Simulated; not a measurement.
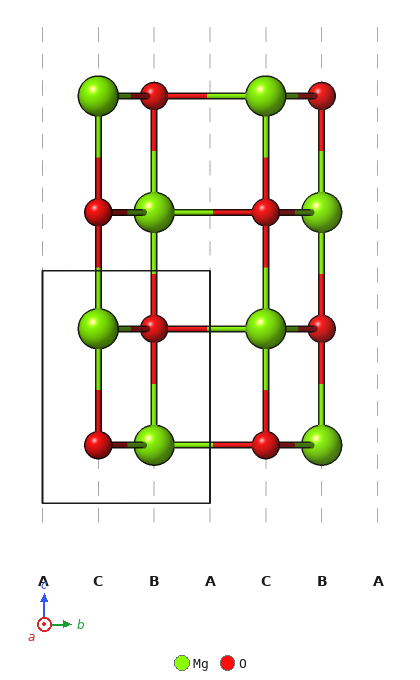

The picture looks along a close-packed row of the hexagonal mesh; c points upwards. The dashed lines mark the three columns A (0, 0), B (1/3, 2/3) and C (2/3, 1/3). The sequence starts with the first layer at or above the cell's origin.

The compound is MgO (space group P6_3/mmc, No. 194), taken as the end point of a relaxation at fixed volume with DFT PBE, scalar-relativistic, plane waves, PAW.

Read off the stacking sequence over one period.

Mg(B)+O(C) – O(B)+Mg(C) (two layers in 4.28 Å).

Heights of the layers:

| layer | atoms (column) | height (Å) | to next (Å) |
| --- | --- | --- | --- |
| 1 | Mg(B)+O(C) | 1.07 | 2.14 |
| 2 | O(B)+Mg(C) | 3.21 | 2.14 |

Timing: the PBE fixed-volume relaxation behind this (4 atoms in its input) took 9.3 s of wall time on one thread of Intel Xeon Platinum 8375C (Ice Lake). The host was shared, and the program was a development build.
